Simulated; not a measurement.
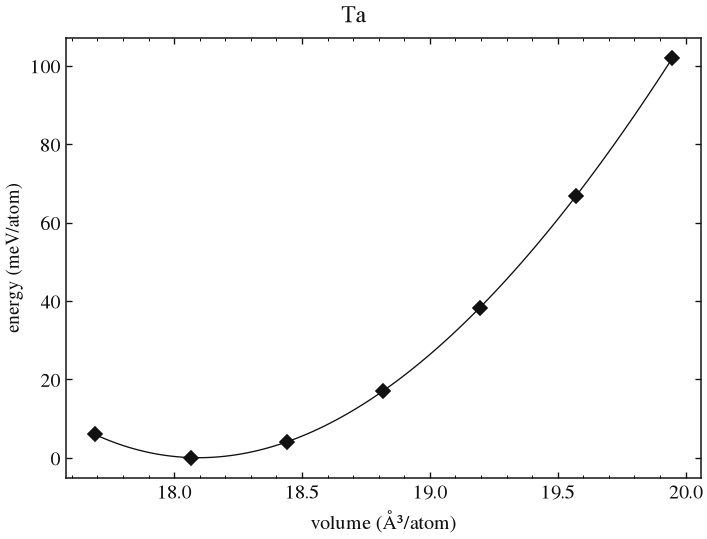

The figure shows the energy against volume for Ta, space group P6_3/mmc (No. 194).

Structure:
```
CELL_PARAMETERS angstrom
2.90037 0.00000 0.00000
-1.45019 2.51180 0.00000
0.00000 0.00000 5.16627
ATOMIC_POSITIONS crystal
Ta 0.33333 0.66667 0.25000
Ta 0.66667 0.33333 0.75000
```

Calculation: all-electron LAPW DFT, no spin polarisation; energies at scaled volumes of the given cell, shape and fractions fixed, counted from the fit's minimum, third-order Birch-Murnaghan fit. Level: PBEsol.

- k mesh: 11×11×5
- occupations: Fermi–Dirac
- smearing width: 0.05 eV
- potentials: all electron LAPW, scalar relativistic
- program settings: basis error eV/atom 0.0005

From this curve and the settings, what does the calculation give for the pressure at the same points?

The pressure falls from 4.78 GPa at volume 17.69 Å³/atom to −16.27 GPa at 19.95 Å³/atom, and changes sign near 18.10 Å³/atom.

```json
{"volume (Å³/atom)": "17.69", "pressure (GPa)": "4.78"}
{"volume (Å³/atom)": "18.07", "pressure (GPa)": "0.33"}
{"volume (Å³/atom)": "18.44", "pressure (GPa)": "-3.70"}
{"volume (Å³/atom)": "18.82", "pressure (GPa)": "-7.34"}
{"volume (Å³/atom)": "19.19", "pressure (GPa)": "-10.62"}
{"volume (Å³/atom)": "19.57", "pressure (GPa)": "-13.59"}
{"volume (Å³/atom)": "19.95", "pressure (GPa)": "-16.27"}
```

Limits of the calculation: the atomic fractions, and in a volume scan the shape, are frozen while scaling, which makes layered, chain and framework solids too stiff.

The PBEsol equation of state behind this (2 atoms in its input) took 3.3 min of wall time on one thread of Arm Neoverse V1. The host was shared, and the program was a development build.
